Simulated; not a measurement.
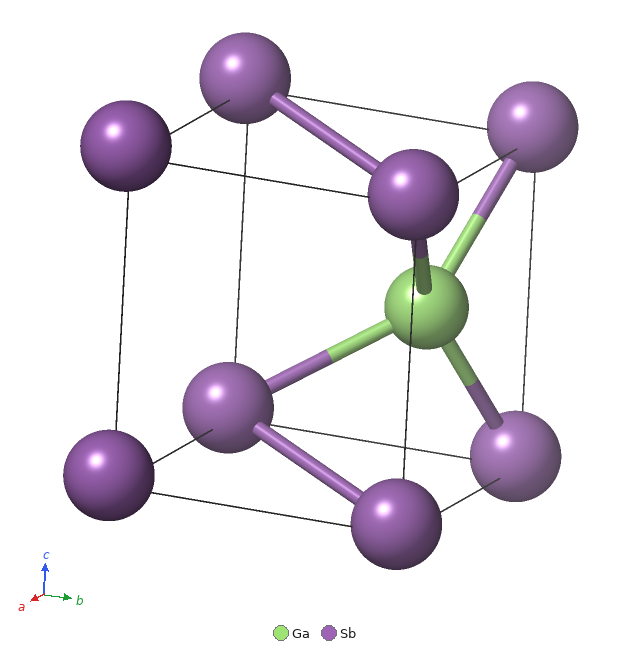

The crystal in a ball-and-stick representation, seen slightly off an axis. The outline marks the simulation cell.

This input was run:
```yaml
crystal:
  lattice:
    - [-2.753434, 2.753434, 1.590707]
    - [2.753434, -2.753434, 1.590707]
    - [2.753434, 2.753434, -1.590707]
  atoms:
    - { symbol: Ga, position: [0.25, 0.75, 0.5] }
    - { symbol: Sb, position: [0.0408580703, 0.0, 0.0408580703] }
basis:
  ecutwfc: 420
kpoints:
  mp_grid: { grid: [14, 14, 14] }
hamiltonian:
  xc: pbesol
scf:
  occupations: { method: gaussian, width: 0.1 }
output:
  forces: true
  stress: true
  eigenvalues: true
```

Run with DFT PBEsol, scalar-relativistic, plane waves, PAW and these settings: E_cut = 420 eV, a 14×14×14 sampling of the Brillouin zone, Gaussian smearing of 0.1 eV, no spin polarisation.

What is the electronic character?

Answer. A metal: bands cross the Fermi level.

What is the pressure at this volume?

Answer. The computed pressure is -1.7 GPa (stretched: it would shrink). The stress isn't hydrostatic: its largest component is 3.2 GPa in size.

The model was built from a structure listed in the Materials Project. The cell was then strained or its atoms displaced on purpose. A calculation with the program used it as input.

At this level of theory the cell isn't at rest (force components up to 0.8 eV/Å), so its distances can differ from those at equilibrium, the more so the softer the solid.

Cost: the PBEsol single point behind this (2 atoms in its input) took 52 s on one thread (processor not recorded). The program was a development build.
